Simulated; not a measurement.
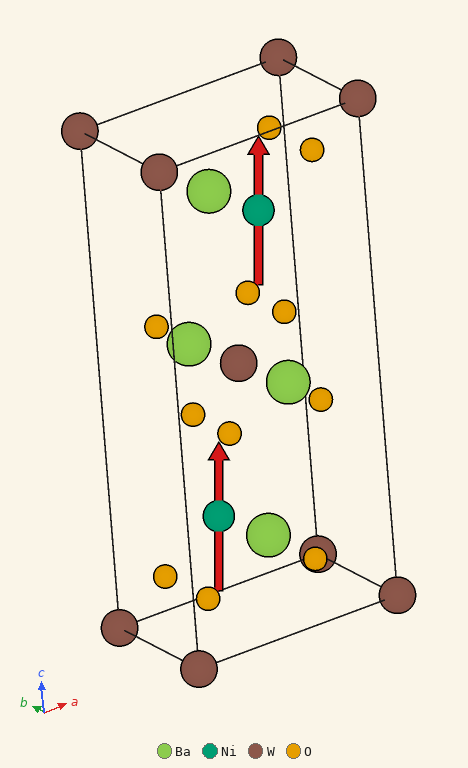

An orthographic spheres-only view of the structure, slightly off an axis. The lines enclose the cell (the run's own, in a reduced setting); boundary atoms appear with their images. Arrows are the site magnetic moments above 0.25 μB (those induced on non-metal atoms are left out); longer means larger, and red and blue are up and down (without spin-orbit coupling the axis itself is arbitrary).

This is a metastable state, 1 meV/atom above the lowest found for Ba2NiWO6. Calculation details: DFT, PAW plane waves, PBE+U; a basis cut at 420 eV, k-points about 0.34 Å⁻¹ apart, Fermi-Dirac smearing of 0.1 eV, U = 5.50 eV and J = 0.68 eV on Ni d, collinear spins.

Q: Classify the order and state the moments.

A: Ferromagnetic (within this cell). Site moments: 2 Ni +1.7 μB. The net spin moment of the whole cell is 4.0 μB, including what lies between the atoms and on sites without an arrow.

The geometry is that of a structure as deposited in the Crystallography Open Database, scaled to 96.8 % of the listed volume, without relaxation. The program was used for an electronic-structure calculation on it.

At this level of theory the cell isn't at rest (compressed, at 22 GPa and force components up to 4.1 eV/Å), so its distances can differ from those at equilibrium, the more so the softer the solid, and its magnetic state may change on relaxation.

The run behind this (20 atoms in its input) took 2.6 min (wall time) on 4 threads (processor not recorded). The program was a development build.
